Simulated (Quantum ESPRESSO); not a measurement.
# Run report: InP, projected density-of-states run (part 2 of 2)

The same run, continued: InP (2 atoms in the cell); Kohn-Sham DFT of a periodic cell, PBE with D3, spin-orbit coupling, PseudoDojo 0.4 FR PBE stringent, no spin polarisation (Quantum ESPRESSO 7.5); cutoff 1115.67 eV, 8×8×8 k-mesh, cold smearing of 0.2 eV. The structure derives from an entry of the Crystallography Open Database. The geometry was changed: volume scaled by 0.8.

Geometry of the input (Å; fractional positions):
```
-2.7204  0.0000  2.7204
0.0000  2.7204  2.7204
-2.7204  2.7204  0.0000
In 0.0000  0.0000  0.0000
P  0.7500  0.7500  0.7500
```

## What the program printed, continued
```
  -103.5249-103.5249 -66.6452 -66.6452 -60.0063 -60.0063 -60.0059 -60.0059
    -3.5270  -3.4692  -3.3838  -3.3837  -2.7795  -2.6552  -2.5562  -2.5301
    -2.4462  -2.4341   0.0287   0.0558   7.1360   7.1560   9.5060   9.5836
    11.0146  11.0372  15.0347  15.0432  16.6533  16.6673  16.8895  16.9021
    17.8235  17.8656  19.9071  19.9412  22.2925  22.2963  22.7758  22.7832

          k = 0.2500 0.0000 0.2500 (  3435 PWs)   bands (ev):

  -103.5249-103.5249 -66.6451 -66.6451 -60.0060 -60.0060 -60.0058 -60.0058
    -3.4746  -3.4508  -3.4034  -3.3968  -2.7527  -2.6888  -2.5277  -2.5115
    -2.4739  -2.4591  -0.7762  -0.7570   9.0908   9.1591  10.2582  10.3718
    11.5354  11.5581  15.0454  15.0534  16.0301  16.2217  16.3690  16.4394
    17.2155  17.3161  19.8086  19.8453  21.0904  21.1113  23.3141  23.4176

          k = 0.0000 0.5000 0.0000 (  3399 PWs)   bands (ev):

  -103.5249-103.5249 -66.6452 -66.6452 -60.0062 -60.0062 -60.0060 -60.0060
    -3.5115  -3.5115  -3.3674  -3.3674  -2.7197  -2.7197  -2.5006  -2.5006
    -2.4641  -2.4641  -0.1714  -0.1714   8.3523   8.3523   9.8257   9.8257
     9.9467   9.9467  14.0269  14.0269  15.4429  15.4429  18.6402  18.6402
    18.8704  18.8704  19.3558  19.3558  22.0488  22.0488  25.5947  25.5949

          k =-0.1250 0.6250-0.1250 (  3414 PWs)   bands (ev):

  -103.5249-103.5249 -66.6453 -66.6452 -60.0064 -60.0064 -60.0061 -60.0061
    -3.5693  -3.5115  -3.3610  -3.3411  -2.7712  -2.6607  -2.5172  -2.4979
    -2.4541  -2.4298   0.5707   0.5884   6.9067   6.9427   9.0340   9.1695
     9.4806   9.4974  14.1118  14.1474  15.4398  15.4629  18.5629  18.6035
    19.2531  19.2684  21.3636  21.3881  22.6019  22.6172  25.0035  25.0386

          k = 0.7500-0.2500 0.7500 (  3401 PWs)   bands (ev):

  -103.5249-103.5249 -66.6453 -66.6453 -60.0065 -60.0065 -60.0062 -60.0061
    -3.6031  -3.5025  -3.3577  -3.3217  -2.8177  -2.6178  -2.5255  -2.5121
    -2.4426  -2.4112   1.4626   1.4811   5.5279   5.5290   8.1725   8.2908
     9.4478   9.4601  14.2880  14.2935  16.6709  16.6860  18.4852  18.5779
    18.8672  18.8872  22.4559  22.5587  23.0821  23.0997  24.8245  24.9286

          k = 0.6250-0.1250 0.6250 (  3412 PWs)   bands (ev):

  -103.5249-103.5249 -66.6453 -66.6453 -60.0066 -60.0065 -60.0062 -60.0062
    -3.6048  -3.4909  -3.3588  -3.3160  -2.8422  -2.5921  -2.5498  -2.5256
    -2.4321  -2.4148   1.6509   1.6695   5.2898   5.3056   7.6902   7.7900
     9.8012   9.8175  14.5965  14.6280  17.3140  17.3253  18.3358  18.3423
    19.3088  19.3587  21.3011  21.4395  21.5395  21.5915  24.5940  24.6489

          k = 0.5000 0.0000 0.5000 (  3418 PWs)   bands (ev):

  -103.5249-103.5249 -66.6453 -66.6453 -60.0065 -60.0064 -60.0061 -60.0061
    -3.5777  -3.4797  -3.3674  -3.3373  -2.8307  -2.6017  -2.5723  -2.5223
    -2.4325  -2.4296   0.8548   0.8874   6.3283   6.3489   7.9598   8.0674
    10.4248  10.4459  15.1623  15.2131  17.2646  17.3017  17.6617  17.7039
    17.9612  18.0540  20.0567  20.0912  23.1965  23.3590  24.5670  24.6649

          k = 0.0000 0.7500 0.0000 (  3407 PWs)   bands (ev):

  -103.5249-103.5249 -66.6453 -66.6453 -60.0065 -60.0065 -60.0061 -60.0061
    -3.5718  -3.5718  -3.3363  -3.3363  -2.7016  -2.7016  -2.5037  -2.5037
    -2.4197  -2.4197   1.1330   1.1330   6.2393   6.2393   8.9247   8.9247
     9.0536   9.0536  13.3585  13.3585  14.4237  14.4237  20.8669  20.8669
    21.0860  21.0860  21.3672  21.3672  22.4688  22.4688  26.5857  26.5881

          k = 0.8750-0.1250 0.8750 (  3402 PWs)   bands (ev):

  -103.5249-103.5249 -66.6454 -66.6453 -60.0066 -60.0066 -60.0062 -60.0062
    -3.6152  -3.5480  -3.3378  -3.3161  -2.7686  -2.6384  -2.5124  -2.4854
    -2.4352  -2.3962   1.8384   1.8452   5.3744   5.3760   8.1321   8.2387
     8.8789   8.8912  13.6004  13.6189  14.7803  14.8144  20.6853  20.7293
    20.9069  20.9253  22.9598  23.0624  23.1960  23.2155  24.9530  24.9729

          k = 0.7500 0.0000 0.7500 (  3414 PWs)   bands (ev):

  -103.5249-103.5249 -66.6454 -66.6453 -60.0066 -60.0065 -60.0063 -60.0062
    -3.6241  -3.5136  -3.3441  -3.2995  -2.8335  -2.6053  -2.5166  -2.4856
    -2.4574  -2.4018   2.1170   2.1206   5.1703   5.1860   7.2602   7.3802
     9.1794   9.1926  13.9745  13.9891  16.5840  16.6196  19.8198  19.8325
    20.0736  20.0737  21.3961  21.6204  22.1962  22.2392  26.0568  26.1092

          k = 0.0000-1.0000 0.0000 (  3378 PWs)   bands (ev):

  -103.5249-103.5249 -66.6454 -66.6454 -60.0066 -60.0066 -60.0062 -60.0062
    -3.5961  -3.5961  -3.3257  -3.3257  -2.6908  -2.6908  -2.5023  -2.5023
    -2.3980  -2.3980   2.0737   2.0737   5.0022   5.0022   8.6026   8.6026
     8.7325   8.7325  13.1724  13.1724  13.9685  13.9685  22.6520  22.6520
    22.6808  22.6808  22.7278  22.7278  23.0152  23.0152  24.4379  24.4379

          k =-0.2500 0.5000 0.0000 (  3426 PWs)   bands (ev):

  -103.5249-103.5249 -66.6452 -66.6452 -60.0063 -60.0063 -60.0060 -60.0060
    -3.5444  -3.4778  -3.3791  -3.3583  -2.7886  -2.6557  -2.5319  -2.5134
    -2.4525  -2.4448   0.1004   0.1273   7.4951   7.5468   9.0553   9.1723
    10.3447  10.4537  15.2319  15.3162  15.9123  15.9411  16.9699  17.0870
    18.4734  18.6337  20.0393  20.0754  22.6206  22.6732  24.4623  24.4993

          k = 0.6250-0.3750 0.8750 (  3414 PWs)   bands (ev):

  -103.5249-103.5249 -66.6453 -66.6453 -60.0065 -60.0064 -60.0061 -60.0061
    -3.5863  -3.4844  -3.3668  -3.3374  -2.8213  -2.6108  -2.5503  -2.5237
    -2.4336  -2.4239   1.0196   1.0463   5.9689   5.9783   8.4065   8.5115
     9.7950   9.9031  15.4827  15.5400  16.0954  16.1677  17.3211  17.4299
    18.9780  19.1348  21.0284  21.1126  23.4452  23.5020  24.0947  24.2516

          k = 0.5000-0.2500 0.7500 (  3390 PWs)   bands (ev):

  -103.5249-103.5249 -66.6453 -66.6453 -60.0066 -60.0065 -60.0061 -60.0061
    -3.6015  -3.4868  -3.3630  -3.3297  -2.8317  -2.5811  -2.5685  -2.5294
    -2.4222  -2.4182   1.6093   1.6276   5.0900   5.1070   8.2744   8.3822
     9.5267   9.6383  15.5904  15.6332  15.7680  15.8518  18.1455  18.1786
    19.6368  19.7085  20.9104  21.1402  23.0747  23.0911  24.0657  24.2131

          k = 0.7500-0.2500 1.0000 (  3395 PWs)   bands (ev):

  -103.5249-103.5249 -66.6453 -66.6453 -60.0065 -60.0065 -60.0062 -60.0062
    -3.6054  -3.5145  -3.3475  -3.3226  -2.8041  -2.6242  -2.5186  -2.4899
    -2.4530  -2.4111   1.3331   1.3506   5.9990   6.0196   8.2558   8.3832
     8.8828   9.0121  14.5158  14.5908  15.3788  15.3820  18.3244  18.4676
    20.9158  21.1308  21.2793  21.2985  23.9715  24.0348  24.8694  25.0468

          k = 0.6250-0.1250 0.8750 (  3391 PWs)   bands (ev):

  -103.5249-103.5249 -66.6454 -66.6453 -60.0066 -60.0065 -60.0063 -60.0062
    -3.6246  -3.4984  -3.3424  -3.3057  -2.8526  -2.5844  -2.5238  -2.5009
    -2.4464  -2.4117   2.0060   2.0137   5.2904   5.3012   7.5439   7.6701
     8.6808   8.7858  14.9707  15.0378  16.6842  16.7087  17.9664  18.1168
    19.8042  19.8973  21.7151  21.9309  23.9233  24.0240  24.6804  24.7739

          k = 0.5000 0.0000 0.7500 (  3405 PWs)   bands (ev):

  -103.5249-103.5249 -66.6453 -66.6453 -60.0066 -60.0065 -60.0062 -60.0062
    -3.6170  -3.4871  -3.3489  -3.3072  -2.8626  -2.5615  -2.5558  -2.5155
    -2.4294  -2.4262   1.7950   1.8099   5.4947   5.5039   7.3846   7.5001
     9.1060   9.2075  15.4461  15.5117  17.0555  17.1177  17.4548  17.5280
    19.7035  19.7714  21.0070  21.2380  22.5338  22.6283  25.6857  25.7351

          k =-0.2500-1.0000 0.0000 (  3386 PWs)   bands (ev):

  -103.5249-103.5249 -66.6454 -66.6453 -60.0066 -60.0065 -60.0063 -60.0062
    -3.6284  -3.5310  -3.3340  -3.3101  -2.8064  -2.6107  -2.5144  -2.4737
    -2.4508  -2.3958   2.1736   2.1750   5.0907   5.1002   8.0695   8.2151
     8.2622   8.2827  14.2665  14.3361  15.0549  15.0590  20.1196  20.2232
    20.4139  20.4232  23.5653  23.6256  23.7953  23.8041  24.6835  24.9342

          k =-0.5000-1.0000 0.0000 (  3400 PWs)   bands (ev):

  -103.5249-103.5249 -66.6454 -66.6453 -60.0066 -60.0065 -60.0063 -60.0063
    -3.6343  -3.4895  -3.3314  -3.3027  -2.8789  -2.5433  -2.5370  -2.5062
    -2.4308  -2.4296   2.2796   2.2811   5.1976   5.2120   7.6528   7.8416
     7.8616   7.8892  16.1038  16.1203  17.0764  17.1009  17.7455  17.9700
    17.9790  18.0615  23.7297  23.8793  23.9639  23.9947  25.0341  25.0581

     the Fermi energy is    12.6678 ev

!    total energy              =    -412.69655128 Ry
     estimated scf accuracy    <          7.9E-12 Ry
     smearing contrib. (-TS)   =       0.00000000 Ry
     internal energy E=F+TS    =    -412.69655128 Ry

     The total energy is F=E-TS. E is the sum of the following terms:
     one-electron contribution =    -266.32949882 Ry
     hartree contribution      =     138.39924015 Ry
     xc contribution           =     -60.55323285 Ry
     ewald contribution        =    -224.17887627 Ry
     DFT-D3 Dispersion         =      -0.03418349 Ry

     convergence has been achieved in   9 iterations

     Forces acting on atoms (cartesian axes, Ry/au):

     atom    1 type  1   force =     0.00000000    0.00000000    0.00000000
     atom    2 type  2   force =    -0.00000000   -0.00000000   -0.00000000

     Total force =     0.000000     Total SCF correction =     0.000000

     Computing stress (Cartesian axis) and pressure

          total   stress  (Ry/bohr**3)                   (kbar)     P=      283.51
   0.00192723   0.00000000   0.00000000          283.51        0.00        0.00
   0.00000000   0.00192723  -0.00000000            0.00      283.51       -0.00
   0.00000000  -0.00000000   0.00192723            0.00       -0.00      283.51

=------------------------------------------------------------------------------=
   JOB DONE.
=------------------------------------------------------------------------------=
```

## File pp_potential.out
```
This program is part of the open-source Quantum ESPRESSO suite
     for quantum simulation of materials; please cite
         "P. Giannozzi et al., J. Phys.:Condens. Matter 21 395502 (2009);
         "P. Giannozzi et al., J. Phys.:Condens. Matter 29 465901 (2017);
         "P. Giannozzi et al., J. Chem. Phys. 152 154105 (2020);
          URL
     in publications or presentations arising from this work. More details at

     ./tmp/pwscf.save/

     IMPORTANT: XC functional enforced from input :
     Exchange-correlation= PBE
                           (   1   4   3   4   0   0   0)
     Any further DFT definition will be discarded
     Please, verify this is what you really want

     G-vector sticks info
     --------------------
     sticks:   dense  smooth     PW     G-vecs:    dense   smooth      PW
     Sum        1189    1189    349                27317    27317    4285

     Using Slab Decomposition

     Calling punch_plot, plot_num =  11
     Writing data to file  potential.dat
     Reading data from file  potential.dat

     Writing data to be plotted to file potential.cube
     Plot Type: 3D                     Output format: Gaussian cube

=------------------------------------------------------------------------------=
   JOB DONE.
=------------------------------------------------------------------------------=
```

## File projwfc.out
```
This program is part of the open-source Quantum ESPRESSO suite
     for quantum simulation of materials; please cite
         "P. Giannozzi et al., J. Phys.:Condens. Matter 21 395502 (2009);
         "P. Giannozzi et al., J. Phys.:Condens. Matter 29 465901 (2017);
         "P. Giannozzi et al., J. Chem. Phys. 152 154105 (2020);
          URL
     in publications or presentations arising from this work. More details at

     ./tmp/pwscf.save/

     IMPORTANT: XC functional enforced from input :
     Exchange-correlation= PBE
                           (   1   4   3   4   0   0   0)
     Any further DFT definition will be discarded
     Please, verify this is what you really want

     G-vector sticks info
     --------------------
     sticks:   dense  smooth     PW     G-vecs:    dense   smooth      PW
     Sum        1189    1189    361                27317    27317    4477

     Using Slab Decomposition

     Optimized tetrahedron method (read from file)
     [opt_tetra]  Optimized tetrahedron method is used.

     Calling projwave ....

  Problem Sizes
  natomwfc =           34
  nbnd     =           40
  nkstot   =           72
  npwx     =         3479
  nkb      =           68

     Atomic states used for projection
     (read from pseudopotential files):

     state #   1: atom   1 (In ), wfc  1 (l=0 j=0.5 m_j=-0.5)
     state #   2: atom   1 (In ), wfc  1 (l=0 j=0.5 m_j= 0.5)
     state #   3: atom   1 (In ), wfc  2 (l=1 j=1.5 m_j=-1.5)
     state #   4: atom   1 (In ), wfc  2 (l=1 j=1.5 m_j=-0.5)
     state #   5: atom   1 (In ), wfc  2 (l=1 j=1.5 m_j= 0.5)
     state #   6: atom   1 (In ), wfc  2 (l=1 j=1.5 m_j= 1.5)
     state #   7: atom   1 (In ), wfc  3 (l=1 j=0.5 m_j=-0.5)
     state #   8: atom   1 (In ), wfc  3 (l=1 j=0.5 m_j= 0.5)
     state #   9: atom   1 (In ), wfc  4 (l=2 j=2.5 m_j=-2.5)
     state #  10: atom   1 (In ), wfc  4 (l=2 j=2.5 m_j=-1.5)
     state #  11: atom   1 (In ), wfc  4 (l=2 j=2.5 m_j=-0.5)
     state #  12: atom   1 (In ), wfc  4 (l=2 j=2.5 m_j= 0.5)
     state #  13: atom   1 (In ), wfc  4 (l=2 j=2.5 m_j= 1.5)
     state #  14: atom   1 (In ), wfc  4 (l=2 j=2.5 m_j= 2.5)
     state #  15: atom   1 (In ), wfc  5 (l=2 j=1.5 m_j=-1.5)
     state #  16: atom   1 (In ), wfc  5 (l=2 j=1.5 m_j=-0.5)
     state #  17: atom   1 (In ), wfc  5 (l=2 j=1.5 m_j= 0.5)
     state #  18: atom   1 (In ), wfc  5 (l=2 j=1.5 m_j= 1.5)
     state #  19: atom   1 (In ), wfc  6 (l=0 j=0.5 m_j=-0.5)
     state #  20: atom   1 (In ), wfc  6 (l=0 j=0.5 m_j= 0.5)
     state #  21: atom   1 (In ), wfc  7 (l=1 j=1.5 m_j=-1.5)
     state #  22: atom   1 (In ), wfc  7 (l=1 j=1.5 m_j=-0.5)
     state #  23: atom   1 (In ), wfc  7 (l=1 j=1.5 m_j= 0.5)
     state #  24: atom   1 (In ), wfc  7 (l=1 j=1.5 m_j= 1.5)
     state #  25: atom   1 (In ), wfc  8 (l=1 j=0.5 m_j=-0.5)
     state #  26: atom   1 (In ), wfc  8 (l=1 j=0.5 m_j= 0.5)
     state #  27: atom   2 (P  ), wfc  1 (l=0 j=0.5 m_j=-0.5)
     state #  28: atom   2 (P  ), wfc  1 (l=0 j=0.5 m_j= 0.5)
     state #  29: atom   2 (P  ), wfc  2 (l=1 j=1.5 m_j=-1.5)
     state #  30: atom   2 (P  ), wfc  2 (l=1 j=1.5 m_j=-0.5)
     state #  31: atom   2 (P  ), wfc  2 (l=1 j=1.5 m_j= 0.5)
     state #  32: atom   2 (P  ), wfc  2 (l=1 j=1.5 m_j= 1.5)
     state #  33: atom   2 (P  ), wfc  3 (l=1 j=0.5 m_j=-0.5)
     state #  34: atom   2 (P  ), wfc  3 (l=1 j=0.5 m_j= 0.5)

[... projections at each k point ...]
Lowdin Charges:

     Atom #   1: total charge =  20.7405, s =  2.9180,
     Atom #   1: total charge =  20.7405, p =  7.8608,
     Atom #   1: total charge =  20.7405, d =  9.9618,
     Atom #   2: total charge =   5.2126, s =  1.2987,
     Atom #   2: total charge =   5.2126, p =  3.9139,
     Atom #   2: total charge =   5.2126, d =  0.0000,
     Spilling Parameter:   0.0018

=------------------------------------------------------------------------------=
   JOB DONE.
=------------------------------------------------------------------------------=
```

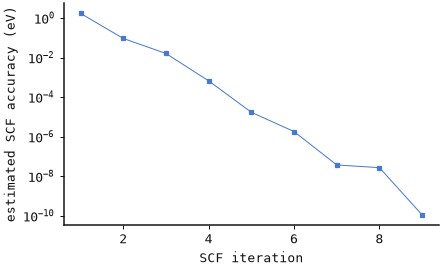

Figure 1. Convergence of the self-consistent field: estimated SCF accuracy against the iteration. The field takes 9 iterations in all.

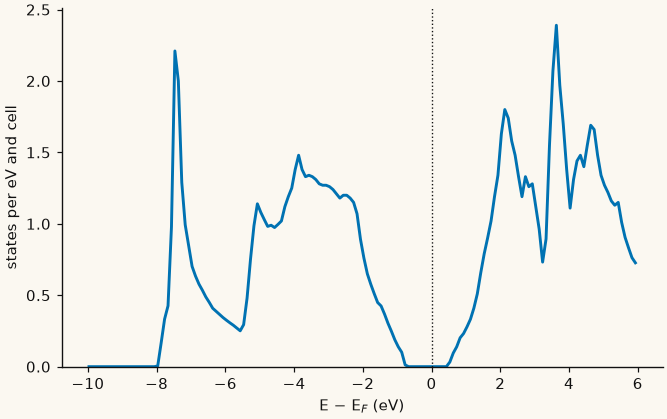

Figure 2. Density of states from the levels on the mesh of the run, whose fine structure reflects that mesh, with energies from the Fermi level of the run. At the top of the window the curve may fall because the computed bands end.

## Key numbers

| quantity | value |
| --- | --- |
| outcome | converged |
| space group (tolerance 0.01 Å) | F-43m (216) |
| electrons treated | 26 |
| free energy | −5615.0226 eV |
| Fermi energy | 12.668 eV |
| gap on the k-point mesh | 1.26 eV |
| pressure | 28.35 GPa |
| largest force (length of the vector) | under 0.001 eV/Å |
| wall time | 7.1 min |
| peak memory | 0.37 GiB |

## Remarks

The cell is under a pressure of 28 GPa at this level, so it is not at its equilibrium volume.

Hardware used: one thread of Arm Neoverse V1. The host was shared with other jobs.
